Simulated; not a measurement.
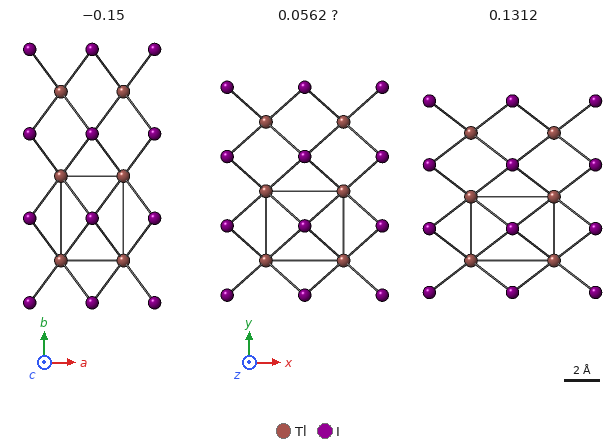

A scan of solid TlI (Pm-3m): the cell is strained along x and oppositely along y, with the atoms kept at their fractional coordinates. x, y and z are the Cartesian axes of the input. Style: ball-and-stick. Shown: the cell of the calculation, repeated 1 × 2 × 2 with one cell outlined, along the c axis.

These are results of an electronic-structure code, DFT r2SCAN, scalar-relativistic, plane waves, PAW, not measurements. Settings: plane-wave cutoff 500 eV; k-point mesh 6 × 6 × 6; occupations gaussian; smearing width 0.05 eV; no spin polarisation. Energies (free energies at the smearing named) are counted from the cell as listed in its source, which wasn't relaxed.

| strain | energy change (meV/atom) |
| --- | --- |
| −0.1500 | 175.8 |
| −0.0750 | 37.5 |
| 0.0000 | 0.0 |
| 0.0187 | 2.2 |
| 0.0375 | 9.0 |
| 0.0562 | ? |
| 0.0937 | 60.5 |
| 0.1125 | 90.6 |
| 0.1312 | 128.7 |

Question: One row is withheld. What is its energy?

Answer: A straight line between the two neighbours gives 26.1 meV/atom. A cubic through the four nearest rows (0.0187, 0.0375, 0.0937, 0.1125) gives, with Lagrange weights, (−0.2985)(2.2) + (0.9991)(9.0) + (0.4982)(60.5) + (−0.1988)(90.6) = 20.5 meV/atom. The calculation gives 20.6 meV/atom, so the cubic is 0.1 meV/atom too low and the straight line 5.5 meV/atom too high, as the curve bends upwards here.

The whole profile:

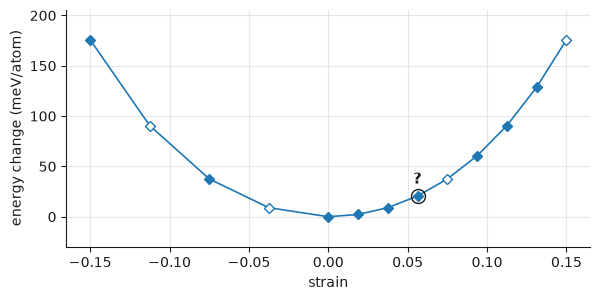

Time and hardware: 9 of the runs behind this (r2SCAN single point; inputs of 2 atoms) took 4.6 to 16 s of wall time each (median 13 s), on one thread of Arm Neoverse V1. Launch command: `dft run input.yaml --threads 1 --pin off --max-ram 2560MiB --backend cpu --events-out ev --progress --plain --runs-dir out`. The hosts were shared, and the program was a development build.
